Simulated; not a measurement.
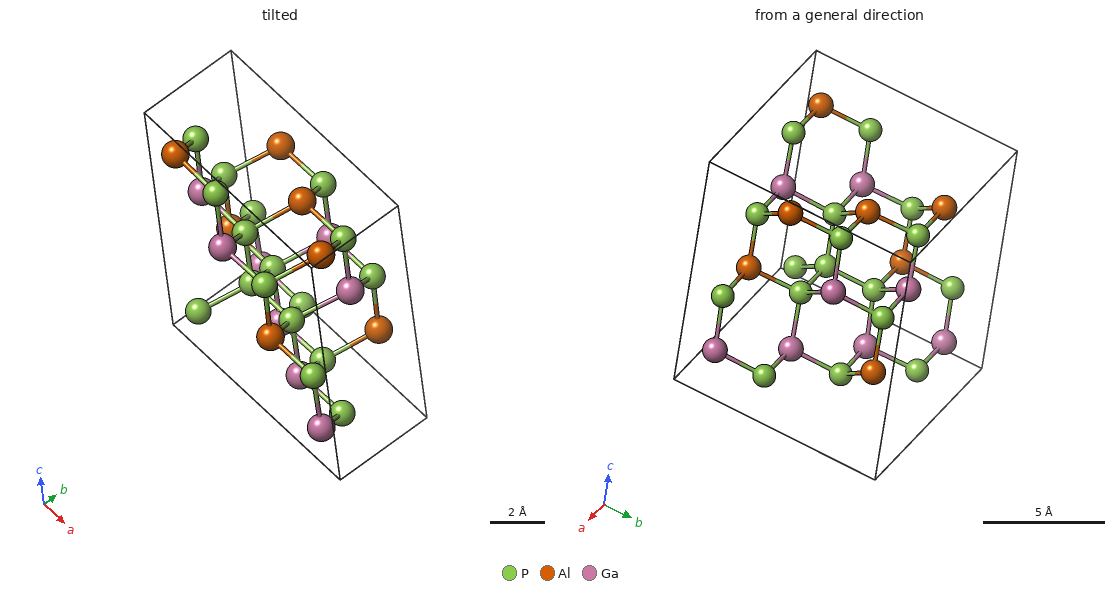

We look at a ball-and-stick model of the crystal slightly off an axis and from a general direction. One supercell is framed, with atoms on its boundary repeated. The host is AlGaP2, in a cell of 32 sites, and the cell carries a charge of +2.

Q: What defect is present?

A: Phosphorus on an aluminium site (an antisite). It is bonded to four P in a tetrahedral arrangement at about 2.3 Å.

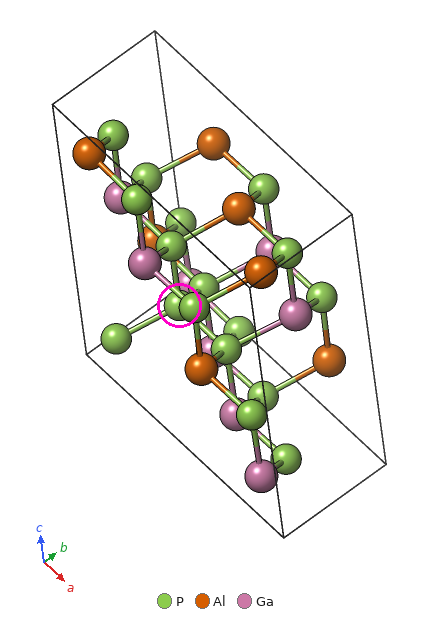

The same cell with a ring at the defect's site.

The atoms were relaxed in the host's cell with the program, DFT PBE, scalar-relativistic, plane waves, PAW.

Run time: a run of the PBE relaxation behind this (32 atoms in its input) took 67 s (wall time) on 4 threads of Arm Neoverse V1, with a peak memory of 1.5 GiB. The machine was shared, and the program was a development build.
